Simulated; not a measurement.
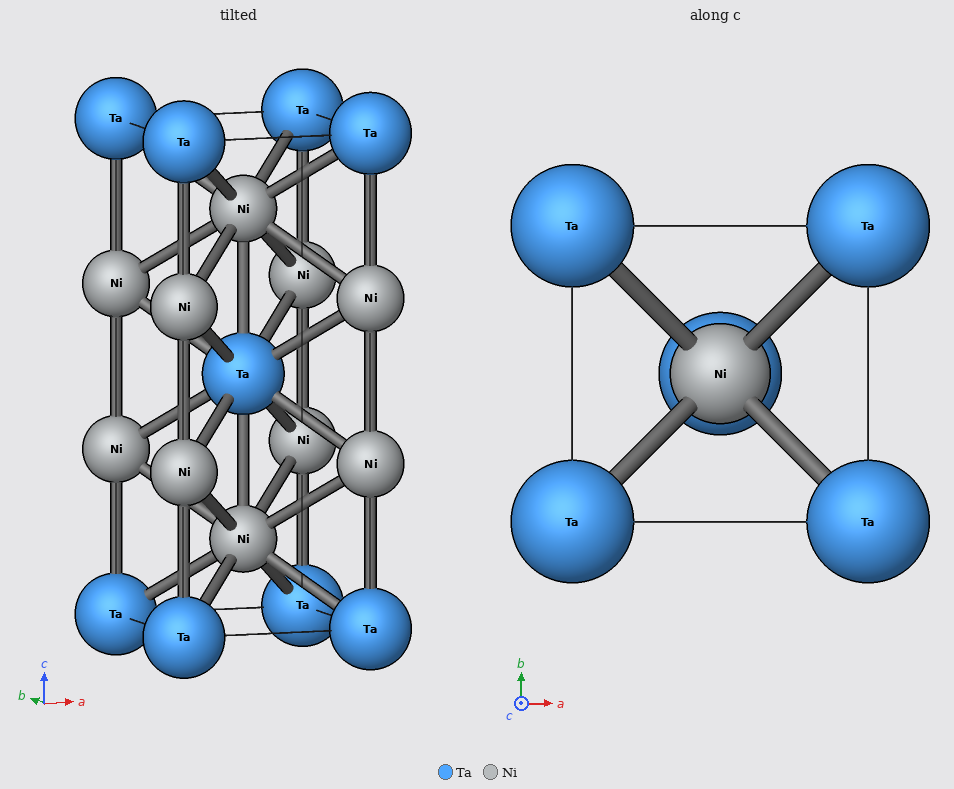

An orthographic ball-and-stick view of the structure, slightly off an axis and along the c axis. The lines enclose the conventional unit cell; boundary atoms appear with their images.

### Formula?

TaNi₂. The cell holds 2 Ta, 4 Ni, counting shared atoms by their share.

### Which of the Bravais lattices applies?

Body-centred tetragonal.

### Which of the 230 space groups is it?

I4/mmm (No. 139), with Ta on 2a and Ni on 4e.

### To which atoms is each Ta bonded?

Ten Ni. Some metal-metal contacts may not be counted.

### What kind of network do the bonds form?

The bonds build a three-dimensional framework.

The initial geometry was a structure as deposited in the Crystallography Open Database. Earlier steps of the study may have refined or changed the cell and positions. A calculation with the program used it as input.

Run time: the PBE single point behind this (3 atoms in its input) needed 7 s of wall time on one thread (processor not recorded). The program was a development build.
